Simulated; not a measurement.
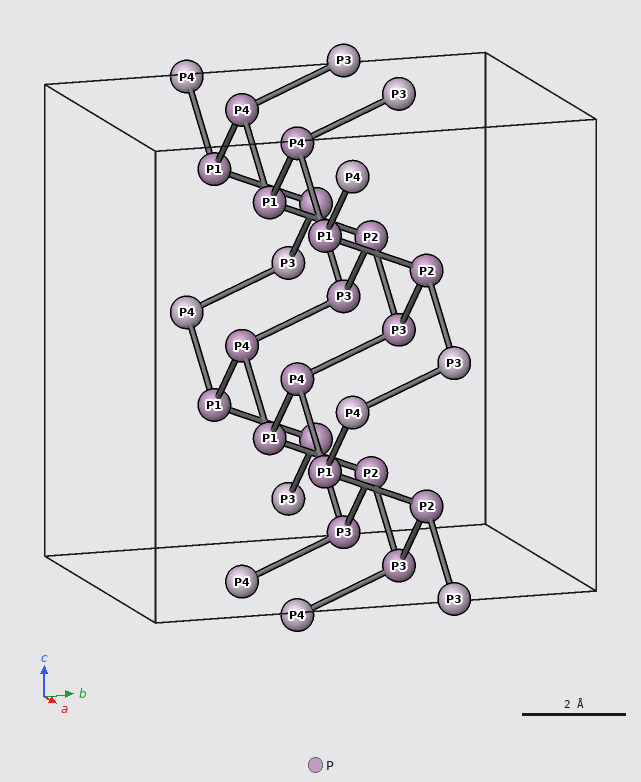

The starting structure (ball-and-stick view of the 2 × 2 repeat of the cell, with the vacuum cut short, seen slightly off an axis; neighbours outside the cell are drawn fainter; atoms are numbered from 1 in the order of the input).

**P: geometry relaxation**

The run: geometry relaxation of P (Pmna, 4 atoms in the cell). Method and program: DFT PBE, scalar-relativistic, plane waves, PAW, no spin polarisation.

The structure derives from a Materials Project entry. It belongs to a series of runs on one base structure; here: uniaxial strain along c, a, b and atoms relaxed: +1.5 %. Figures and captions count atoms from 1; the log counts them from 0 in places.

The program's output
```
Engine: dft, x86_64-unknown-linux-gnu
Pseudopotentials: kind: paw
Pseudopotential: P, paw, valence charge 5, recommended cutoff 420 eV (normal), P.paw
Functional definition: PBE
  parameter kappa = 0.804
  parameter beta = 0.06672455060314922
  exchange = pbe_x(kappa = kappa, mu = beta*pi^2/3)
  correlation = pbe_c(beta = beta)
Crystal: 4 atoms, lattice volume = 537.698 Å³
Basis set: ecut = 420 eV, 10589 PW (Γ), exchange–correlation on 48×480×64 points (8 copies of the dense FFT grid, shifted against one another)
Bands: 14, of which v1, the nominal top of the filled ones, is band 10 counted from 1 (9 counted from 0)
Symmetry: 8 space group operations
Space group: Pmna (ITA 53), of the structure as read, at distance tolerance 8.1e-5 Å
k-points: 20 of 48
Non-local potential: P, projectors of the file, l = 0: 2, l = 1: 2, l = 2: 2
PAW form: soft (Blöchl's): semilocal exchange-correlation on the pseudo side does not see the compensation charge
PAW one-centre angular grid: P, 110 points (default); XC on 64 Gauss nodes
Initial density: superposition of atomic densities (neutral atoms: chi_scale 0, normalization atom), corrected by the library's trained network
Initial wavefunctions: pseudopotential atomic-orbital guess
Functional: x = pbe(κ = 0.804, μ = 0.2195149727645171), c = pbe(β = 0.06672455060314922)
SCF iter   1: F=—  HF=-3022.646713 eV  |F-HF|=—  |Δ(HF+E_count)|=         —  Δρ=9.21e-4  dr2=6.93e-3  ethr=1.77e-3  ⟨swp⟩=12.1  Hψ=2596  notcnv=0
preconditioner: auto → Resta (q_TF=auto, 1.576 Å⁻¹)  ε∞=1.7  [insulator: Δε(μ)=1.024 eV  Ē_g=8.702 eV  σ=0.020 eV  W_gap=1.00  n_scr=34 (ndim 8)  ℏωp=7.2 eV  f_vac=0.804  D(μ)=0.00/eV (n_scr^D=0)  ε∞_Penn≈1.7  vacuum switching on, ρ_ref=5.5e-3 e/Å³]
SCF iter   2: F=—  HF=-3022.645600 eV  |F-HF|=—  |Δ(HF+E_count)|=   1.11e-3  Δρ=4.07e-4  dr2=6.77e-4  ethr=3.47e-5  ⟨swp⟩=3.5  Hψ=805  notcnv=0
SCF iter   3: F=—  HF=-3022.645647 eV  |F-HF|=—  |Δ(HF+E_count)|=   4.72e-5  Δρ=1.88e-4  dr2=1.31e-4  ethr=3.38e-6  ⟨swp⟩=2.5  Hψ=439  notcnv=0
SCF iter   4: F=—  HF=-3022.645726 eV  |F-HF|=—  |Δ(HF+E_count)|=   7.90e-5  Δρ=3.10e-5  dr2=5.21e-6  ethr=6.53e-7  ⟨swp⟩=2.6  Hψ=483  notcnv=0
SCF iter   5: F=—  HF=-3022.645754 eV  |F-HF|=—  |Δ(HF+E_count)|=   2.78e-5  Δρ=6.72e-6  dr2=1.65e-7  ethr=2.61e-8  ⟨swp⟩=2.4  Hψ=515  notcnv=0
SCF iter   6: F=-3022.645754 eV  HF=-3022.645754 eV  |F-HF|=1.00e-8  |Δ(HF+E_count)|=   4.26e-7  Δρ=5.35e-7  dr2=1.92e-9  ethr=5.00e-10  ⟨swp⟩=8.0  Hψ=1554  notcnv=0
SCF 1 converged in 6 iterations: F = -3022.645754 eV  dr2 = 1.92e-9
  greatest PAW one-centre occupation: 0.810 electrons in one spin orbital (limit 2), on the P atom at site 3 (counted from 0), in its partial waves of l = 0
relax step   1: F+E_penalty+E_count = -3022.64575422 eV  Δ(F+E_penalty+E_count) = +0.000e0 eV  max|allowed force component| = 2.145e-1 eV/Å  Δτ_max = 0.0000 Å  P = -0.082 GPa  Ω = 537.698 Å³  fix = [c, alpha, beta, gamma]  reactions: c -0.267 GPa  (6 SCF iters, dr2 threshold 1.00e-7 eV, accepted)
Crystal: 4 atoms, lattice volume = 540.321 Å³
Basis set: ecut = 420 eV, 10649 PW (Γ), exchange–correlation on 48×480×64 points (8 copies of the dense FFT grid, shifted against one another)
Initial density: handed on by an earlier stage of this run
Initial wavefunctions: those handed on with the density
iter 1 solved again at ethr=2.21e-6 eV; its pass at ethr=3.10e-3 eV (dr2=4.43e-4 eV) is discarded
SCF iter   1: F=—  HF=-3022.649236 eV  |F-HF|=—  |Δ(HF+E_count)|=         —  Δρ=2.96e-4  dr2=4.05e-4  ethr=2.21e-6  ⟨swp⟩=3.6  Hψ=2868  notcnv=0
preconditioner: auto → Resta (q_TF=auto, 1.575 Å⁻¹)  ε∞=1.7  [insulator: Δε(μ)=1.006 eV  Ē_g=8.717 eV  σ=0.020 eV  W_gap=1.00  n_scr=34 (ndim 8)  ℏωp=7.1 eV  f_vac=0.801  D(μ)=0.00/eV (n_scr^D=0)  ε∞_Penn≈1.7  vacuum switching on, ρ_ref=5.5e-3 e/Å³]
SCF iter   2: F=—  HF=-3022.649162 eV  |F-HF|=—  |Δ(HF+E_count)|=   7.46e-5  Δρ=1.45e-4  dr2=6.66e-5  ethr=2.02e-6  ⟨swp⟩=2.1  Hψ=452  notcnv=0
SCF iter   3: F=—  HF=-3022.649180 eV  |F-HF|=—  |Δ(HF+E_count)|=   1.82e-5  Δρ=3.26e-5  dr2=5.74e-6  ethr=3.33e-7  ⟨swp⟩=2.0  Hψ=454  notcnv=0
SCF iter   4: F=—  HF=-3022.649180 eV  |F-HF|=—  |Δ(HF+E_count)|=   2.60e-7  Δρ=7.20e-6  dr2=5.81e-7  ethr=2.87e-8  ⟨swp⟩=2.0  Hψ=420  notcnv=0
SCF iter   5: F=-3022.649180 eV  HF=-3022.649180 eV  |F-HF|=3.39e-9  |Δ(HF+E_count)|=   1.06e-7  Δρ=1.60e-6  dr2=1.21e-8  ethr=2.00e-9  ⟨swp⟩=7.6  Hψ=1559  notcnv=0
SCF 2 converged in 5 iterations: F = -3022.649180 eV  dr2 = 1.21e-8
relax step   2: F+E_penalty+E_count = -3022.64917954 eV  Δ(F+E_penalty+E_count) = -3.425e-3 eV  max|allowed force component| = 4.684e-2 eV/Å  Δτ_max = 0.0093 Å  P = -0.076 GPa  Ω = 540.321 Å³  energy of the carried Pulay correction = -4.778e-5 eV  fix = [c, alpha, beta, gamma]  reactions: c -0.145 GPa  (5 SCF iters, dr2 threshold 4.00e-7 eV, accepted)
Crystal: 4 atoms, lattice volume = 538.984 Å³
Basis set: ecut = 420 eV, 10629 PW (Γ), exchange–correlation on 48×480×64 points (8 copies of the dense FFT grid, shifted against one another)
iter 1 solved again at ethr=4.16e-7 eV; its pass at ethr=3.10e-3 eV (dr2=8.33e-5 eV) is discarded
SCF iter   1: F=—  HF=-3022.650029 eV  |F-HF|=—  |Δ(HF+E_count)|=         —  Δρ=1.24e-4  dr2=1.08e-4  ethr=4.16e-7  ⟨swp⟩=3.1  Hψ=2810  notcnv=0
preconditioner: auto → Resta (q_TF=auto, 1.576 Å⁻¹)  ε∞=1.7  [insulator: Δε(μ)=0.972 eV  Ē_g=8.731 eV  σ=0.020 eV  W_gap=1.00  n_scr=34 (ndim 8)  ℏωp=7.2 eV  f_vac=0.800  D(μ)=0.00/eV (n_scr^D=0)  ε∞_Penn≈1.7  vacuum switching on, ρ_ref=5.5e-3 e/Å³]
SCF iter   2: F=—  HF=-3022.649985 eV  |F-HF|=—  |Δ(HF+E_count)|=   4.45e-5  Δρ=4.83e-5  dr2=1.06e-5  ethr=4.16e-7  ⟨swp⟩=2.5  Hψ=458  notcnv=0
SCF iter   3: F=—  HF=-3022.649982 eV  |F-HF|=—  |Δ(HF+E_count)|=   2.40e-6  Δρ=1.06e-5  dr2=3.66e-7  ethr=5.29e-8  ⟨swp⟩=2.6  Hψ=492  notcnv=0
SCF iter   4: F=-3022.649982 eV  HF=-3022.649982 eV  |F-HF|=4.50e-11  |Δ(HF+E_count)|=   7.35e-8  Δρ=1.47e-6  dr2=1.24e-8  ethr=6.86e-10  ⟨swp⟩=7.8  Hψ=1576  notcnv=0
SCF 3 converged in 4 iterations: F = -3022.649982 eV  dr2 = 1.24e-8
relax step   3: F+E_penalty+E_count = -3022.64998231 eV  Δ(F+E_penalty+E_count) = -8.028e-4 eV  max|allowed force component| = 1.619e-2 eV/Å  Δτ_max = 0.0015 Å  P = -0.049 GPa  Ω = 538.984 Å³  energy of the carried Pulay correction = -2.346e-5 eV  fix = [c, alpha, beta, gamma]  reactions: c -0.116 GPa  (4 SCF iters, dr2 threshold 1.37e-7 eV, accepted)
Crystal: 4 atoms, lattice volume = 538.264 Å³
Basis set: ecut = 420 eV, 10621 PW (Γ), exchange–correlation on 48×480×64 points (8 copies of the dense FFT grid, shifted against one another)
iter 1 solved again at ethr=1.17e-7 eV; its pass at ethr=3.10e-3 eV (dr2=2.33e-5 eV) is discarded
SCF iter   1: F=—  HF=-3022.650066 eV  |F-HF|=—  |Δ(HF+E_count)|=         —  Δρ=6.02e-5  dr2=2.85e-5  ethr=1.17e-7  ⟨swp⟩=3.5  Hψ=2688  notcnv=0
preconditioner: auto → Resta (q_TF=auto, 1.576 Å⁻¹)  ε∞=1.7  [insulator: Δε(μ)=0.960 eV  Ē_g=8.738 eV  σ=0.020 eV  W_gap=1.00  n_scr=34 (ndim 8)  ℏωp=7.2 eV  f_vac=0.800  D(μ)=0.00/eV (n_scr^D=0)  ε∞_Penn≈1.7  vacuum switching on, ρ_ref=5.5e-3 e/Å³]
SCF iter   2: F=—  HF=-3022.650049 eV  |F-HF|=—  |Δ(HF+E_count)|=   1.70e-5  Δρ=2.27e-5  dr2=2.61e-6  ethr=1.17e-7  ⟨swp⟩=2.4  Hψ=441  notcnv=0
SCF iter   3: F=—  HF=-3022.650074 eV  |F-HF|=—  |Δ(HF+E_count)|=   2.51e-5  Δρ=5.23e-6  dr2=9.92e-8  ethr=1.30e-8  ⟨swp⟩=2.4  Hψ=489  notcnv=0
SCF iter   4: F=-3022.650074 eV  HF=-3022.650074 eV  |F-HF|=4.25e-9  |Δ(HF+E_count)|=   2.80e-8  Δρ=9.85e-7  dr2=1.01e-8  ethr=8.19e-11  ⟨swp⟩=8.4  Hψ=1599  notcnv=0
SCF 4 converged in 4 iterations: F = -3022.650074 eV  dr2 = 1.01e-8
relax step   4: F+E_penalty+E_count = -3022.65007446 eV  Δ(F+E_penalty+E_count) = -9.216e-5 eV  max|allowed force component| = 8.951e-4 eV/Å  Δτ_max = 0.0005 Å  P = -0.030 GPa  Ω = 538.264 Å³  energy of the carried Pulay correction = -1.034e-5 eV  fix = [c, alpha, beta, gamma]  reactions: c -0.099 GPa  (4 SCF iters, dr2 threshold 1.64e-8 eV, accepted)
Initial wavefunctions: pseudopotential atomic-orbital guess (no wavefunctions were taken with the density)
iter 1 solved again at ethr=4.47e-7 eV; its pass at ethr=3.10e-3 eV (dr2=8.94e-5 eV) is discarded
SCF iter   1: F=—  HF=-3022.650063 eV  |F-HF|=—  |Δ(HF+E_count)|=         —  Δρ=1.33e-6  dr2=1.23e-8  ethr=4.47e-7  ⟨swp⟩=3.9  Hψ=3595  notcnv=0
eigensolver tolerance schedule: the retry pair's looser diagonalisation over-reported the residual by 7245.21 of it (diagonalisation noise at an unbounded share of the residual, at the tolerance the schedule requests for it); recorded, not acted on — ethr = c·dr2/N_el stays at c = 1.0e-1
SCF iter   2: F=—  HF=-3022.650084 eV  |F-HF|=—  |Δ(HF+E_count)|=   2.15e-5  Δρ=6.28e-7  dr2=1.33e-9  ethr=6.17e-11  ⟨swp⟩=4.2  Hψ=821  notcnv=0
SCF iter   3: F=—  HF=-3022.650085 eV  |F-HF|=—  |Δ(HF+E_count)|=   1.09e-6  Δρ=3.59e-7  dr2=3.05e-10  ethr=6.67e-12  ⟨swp⟩=2.1  Hψ=411  notcnv=0
SCF iter   4: F=—  HF=-3022.650086 eV  |F-HF|=—  |Δ(HF+E_count)|=   8.87e-7  Δρ=6.31e-8  dr2=1.19e-11  ethr=1.53e-12  ⟨swp⟩=2.2  Hψ=481  notcnv=0
SCF iter   5: F=-3022.650086 eV  HF=-3022.650086 eV  |F-HF|=5.87e-9  |Δ(HF+E_count)|=   2.72e-8  Δρ=3.06e-8  dr2=2.69e-12  ethr=1.00e-12  ⟨swp⟩=8.7  Hψ=1722  notcnv=0
SCF 5 converged in 5 iterations: F = -3022.650086 eV  dr2 = 2.69e-12
relax step   5: F+E_penalty+E_count = -3022.65008602 eV  Δ(F+E_penalty+E_count) = -1.155e-5 eV  max|allowed force component| = 8.952e-4 eV/Å  Δτ_max = 0.0000 Å  P = -0.030 GPa  Ω = 538.264 Å³  fix = [c, alpha, beta, gamma]  reactions: c -0.099 GPa  stress off target by 7.51e-3 GPa on what of the cell is left free  SCF on the basis re-selected at this cell (its energy is not comparable with the rows above)  (5 SCF iters)
```

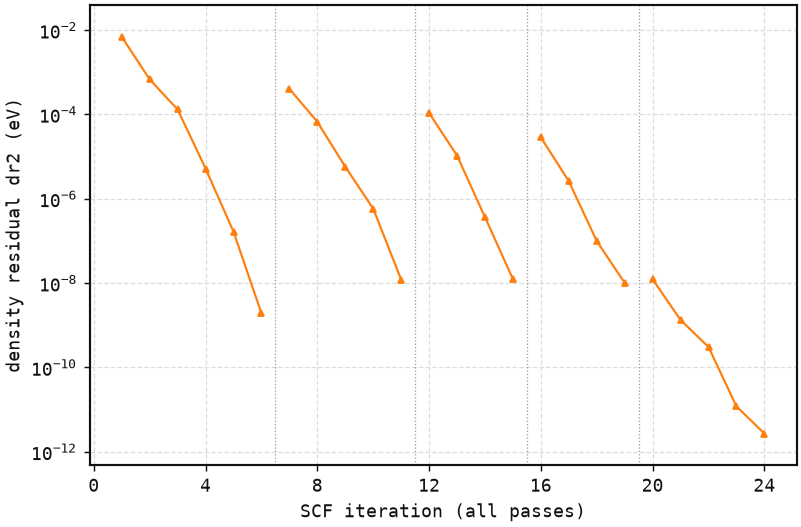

Convergence of the self-consistent field: density residual dr2 against the SCF iteration. The dotted lines part the SCF passes of the relaxation: geometry steps, rejected trials and re-solves on a re-selected basis. The 5 passes take 4 to 6 iterations each, 24 in all.

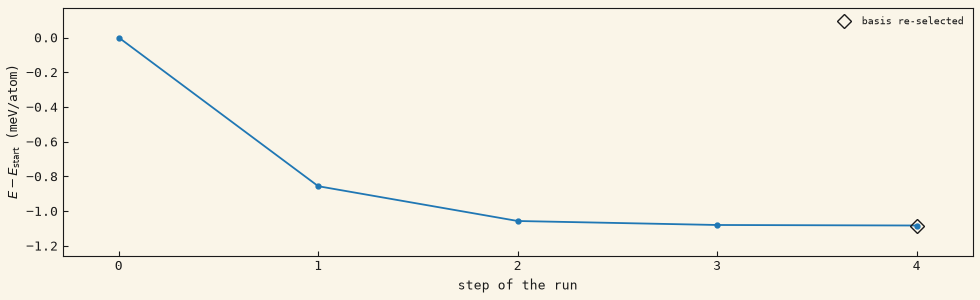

Progress of the relaxation, step by step (the first geometry is step 0 here and step 1 in the log). The largest moves relative to the cell, 0.010 Å, are those of P1, P2, P3 and P4. Among the contacts that change: P1–P4 2.236 → 2.223 Å, P1–P2 2.259 → 2.265 Å. The space group stays Pmna (No. 53). After 3 geometry steps the energy has fallen by 1.1 meV per atom. Largest force component: 0.21 eV/Å at the start, 0.00089 eV/Å at the end. A last SCF at the same geometry on a re-selected plane-wave basis shifts the energy by next to nothing (0.0 meV per atom). (Atoms are counted from 1 in the order of the input.)

```
basis re-selected at this cell: Δ(F+E_penalty+E_count) = -1.155e-5 eV, ΔP = +0.000 GPa vs the last step (what re-selecting the basis moved, of the pressure what is left beyond the Pulay correction that the steps carried, after the strain that the cell walked since its last selection, with what the two solves' SCF thresholds leave and, on support functions, any second-order correction that the steps lacked; it is no measure of the basis error at this ecutwfc). This SCF's stress stands 7.51e-3 GPa from its target on what of the cell is left free (relax.cell.stress_tol is 1.50e-2 GPa) and its largest allowed force component is 8.95e-4 eV/Å (relax.f_tol is 8.00e-3 eV/Å): within both
SCF converged after 5 iterations
Free energy (F): -3022.650086 eV
Harris-Foulkes:  -3022.650086 eV  (|F-HF|=5.87e-9)
Internal energy: -3022.650086 eV  (E = F + TS)
E sigma→0 (E₀):  -3022.650086 eV
Fermi energy:    -2.891196 eV
--- Per-component energies (eV) ---
  E_band       = -189.327742
  E_kinetic    = 278.349480
  E_local      = -10773.139018  (includes V_loc(G=0)·N_el)
  E_nonlocal   = 135.506500
  E_hartree    = 5220.260141
  E_xc         = -244.100788
  E_vxc        = -240.473436  (∫ρ·V_xc dr)
  E_paw        = -2277.286250  (= ΣΔE_a)
  E_vpaw       = -30.091601  (= ΣTr[D̂ρ^β])
  E_aug_tail   = 0.000013  (compensation charges beyond the density's cutoff)
  E_ewald      = 4637.759837
  E_smearing   = -0.000000  (= −TS)
  E_closure    = -0.000000  (closes the sum)
  Σ components = -3022.650086   (vs F -3022.650086, Δ=0.00e0)
--- Forces (eV/Å), atoms counted from 1 ---
  atom   1  P      0.00000000    -0.00045903     0.00089519
  atom   2  P      0.00000000     0.00045903    -0.00089519
  atom   3  P      0.00000000     0.00045903     0.00089519
  atom   4  P      0.00000000    -0.00045903    -0.00089519
  max |Σ_I F_I| component: 1.08e-19 eV/Å
--- Stress (GPa, compression-positive) ---
        0.007512      -0.000000       0.000000
       -0.000000       0.000548      -0.000000
        0.000000      -0.000000      -0.098818
  P = ⅓ Tr σ = -0.0303 GPa (-0.303 kbar)
--- Band table (eV; the first three rows and the last of 20) ---
  k-point 0: bands = ["-18.2508", "-15.8520", "-12.6009", "-8.9807", "-8.1253", "-7.7866", "-6.5925", "-5.0604", "-4.9493", "-3.3714", "-2.4110", "-1.6642", "-0.6865", "-0.1033"]
  k-point 1: bands = ["-18.1241", "-16.0487", "-12.5718", "-9.7234", "-7.6481", "-7.2888", "-6.4961", "-5.1597", "-4.5050", "-4.1645", "-1.6818", "-1.5662", "-0.9574", "-0.1288"]
  k-point 2: bands = ["-17.7579", "-16.5670", "-12.3155", "-10.7942", "-7.0026", "-6.2254", "-6.0929", "-5.4438", "-5.2501", "-3.9945", "-1.3763", "-1.3432", "-0.6583", "-0.0370"]
  k-point 19: bands = ["-15.1263", "-15.1263", "-13.1712", "-13.1712", "-8.2630", "-8.2630", "-7.8101", "-7.8101", "-4.3949", "-4.3949", "-1.0116", "-1.0116", "0.2670", "0.2670"]
--- Relaxed structure (4 steps of the walk, 4 accepted, 1 SCFs on fresh bases) ---
  F+E_penalty+E_count = -3022.65008602 eV   max|allowed force component| = 8.952e-4 eV/Å   (the final SCF, on the basis selected at the relaxed cell)
  cell:  # Å, volume = 538.2643 Å³
    - [3.2942331469581627, -2.5947733472801346e-113, 1.2387044948877094e-127]
    - [-2.7386684633857757e-112, 34.731885009230766, 3.2684944709709643e-127]
    - [1.7708753786610175e-127, 4.427188446652544e-128, 4.7044939474]
  atoms:
    - { symbol: P, position: [8.77887269380563e-35, 0.9698263355024574, 0.5912937345693756] }
    - { symbol: P, position: [-5.852594550382377e-35, 0.03017366449754263, 0.40870626543062455] }
    - { symbol: P, position: [0.5, 0.03017366449754263, 0.09129373456937552] }
    - { symbol: P, position: [0.5, 0.9698263355024574, 0.9087062654306245] }
```

Trajectory as extended XYZ (Å, eV, eV/Å), 5 frames, from step=1 to step=5
```
4
Lattice="3.2907 0.0000 0.0000 0.0000 34.7322 0.0000 0.0000 0.0000 4.7045" Properties=species:S:1:pos:R:3:forces:R:3 step=1 energy=-3022.64575 pressure_GPa=-0.08
P     0.0000   33.6836    2.7716    0.0000  -0.0271   0.2145
P     0.0000    1.0486    1.9329    0.0000   0.0271  -0.2145
P     1.6454    1.0486    0.4194    0.0000   0.0271   0.2145
P     1.6454   33.6836    4.2851    0.0000  -0.0271  -0.2145
4
Lattice="3.3068 0.0000 0.0000 0.0000 34.7318 0.0000 0.0000 0.0000 4.7045" Properties=species:S:1:pos:R:3:forces:R:3 step=2 energy=-3022.64918 pressure_GPa=-0.08
P     0.0000   33.6854    2.7807    0.0000  -0.0229   0.0468
P     0.0000    1.0464    1.9238    0.0000   0.0229  -0.0468
P     1.6534    1.0464    0.4284    0.0000   0.0229   0.0468
P     1.6534   33.6854    4.2761    0.0000  -0.0229  -0.0468
4
Lattice="3.2986 0.0000 0.0000 0.0000 34.7319 0.0000 0.0000 0.0000 4.7045" Properties=species:S:1:pos:R:3:forces:R:3 step=3 energy=-3022.64998 pressure_GPa=-0.05
P     0.0000   33.6841    2.7814    0.0000  -0.0038   0.0162
P     0.0000    1.0477    1.9231    0.0000   0.0038  -0.0162
P     1.6493    1.0477    0.4291    0.0000   0.0038   0.0162
P     1.6493   33.6841    4.2754    0.0000  -0.0038  -0.0162
4
Lattice="3.2942 0.0000 0.0000 0.0000 34.7319 0.0000 0.0000 0.0000 4.7045" Properties=species:S:1:pos:R:3:forces:R:3 step=4 energy=-3022.65007 pressure_GPa=-0.03
P     0.0000   33.6839    2.7817    0.0000  -0.0005   0.0009
P     0.0000    1.0480    1.9228    0.0000   0.0005  -0.0009
P     1.6471    1.0480    0.4295    0.0000   0.0005   0.0009
P     1.6471   33.6839    4.2750    0.0000  -0.0005  -0.0009
4
Lattice="3.2942 0.0000 0.0000 0.0000 34.7319 0.0000 0.0000 0.0000 4.7045" Properties=species:S:1:pos:R:3:forces:R:3 step=5 energy=-3022.65009 pressure_GPa=-0.03
P     0.0000   33.6839    2.7817    0.0000  -0.0005   0.0009
P     0.0000    1.0480    1.9228    0.0000   0.0005  -0.0009
P     1.6471    1.0480    0.4295    0.0000   0.0005   0.0009
P     1.6471   33.6839    4.2750    0.0000  -0.0005  -0.0009
```

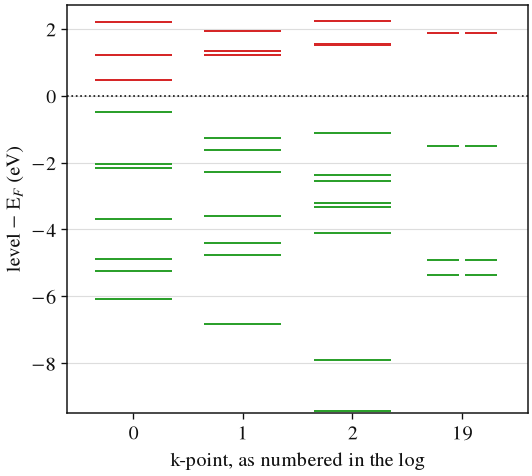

Kohn–Sham levels near the Fermi level (dotted) at the few k-points that the log prints; levels within 0.02 eV of each other stand side by side. Among these points the highest filled and lowest empty levels are 0.96 eV apart, which is the gap on the mesh.

This output came from the following input.

Input
```yaml
crystal:
  lattice:
    - [3.2907328596, 0.0, 0.0]
    - [0.0, 34.732229362, 0.0]
    - [0.0, 0.0, 4.7044939474]
  atoms:
    - { symbol: P, position: [0.0, 0.9698087035, 0.589147319] }
    - { symbol: P, position: [0.0, 0.0301912965, 0.410852681] }
    - { symbol: P, position: [0.5, 0.0301912965, 0.089147319] }
    - { symbol: P, position: [0.5, 0.9698087035, 0.910852681] }
basis:
  ecutwfc: 420
kpoints:
  mp_grid: { grid: [8, 1, 6] }
hamiltonian:
  xc: pbe
scf:
  occupations: { method: gaussian, width: 0.02 }
output:
  forces: true
  stress: true
  eigenvalues: true
relax:
  adjacent_minimum: "off"
  f_tol: 0.008
  max_steps: 40
  cell: { stress_tol: 0.015, fix: [c, angles] }
```

Launched with:
```bash
dft run input.yaml --threads 1 --pin off --max-ram 2560MiB --backend cpu --events-out ev --progress --plain --runs-dir out
```

Results in brief

```json
{"quantity": "outcome", "value": "converged"}
{"quantity": "space group (tolerance 0.01 Å)", "value": "Pmna (53)"}
{"quantity": "electrons treated", "value": "20"}
{"quantity": "free energy", "value": "−3022.6501 eV"}
{"quantity": "Fermi energy", "value": "−2.891 eV"}
{"quantity": "gap on the k-point mesh", "value": "0.96 eV"}
{"quantity": "pressure", "value": "−0.03 GPa"}
{"quantity": "final volume", "value": "538.26 Å³"}
{"quantity": "largest force (length of the vector) at the end", "value": "0.001 eV/Å"}
{"quantity": "final cell", "value": "a = 3.294 Å, b = 34.732 Å, c = 4.704 Å, α = 90.00°, β = 90.00°, γ = 90.00°"}
{"quantity": "hardware", "value": "1 thread of Intel Xeon (Sapphire Rapids), 32 GiB of memory available, shared host"}
{"quantity": "wall time", "value": "49 s"}
{"quantity": "peak memory", "value": "0.66 GiB"}
```
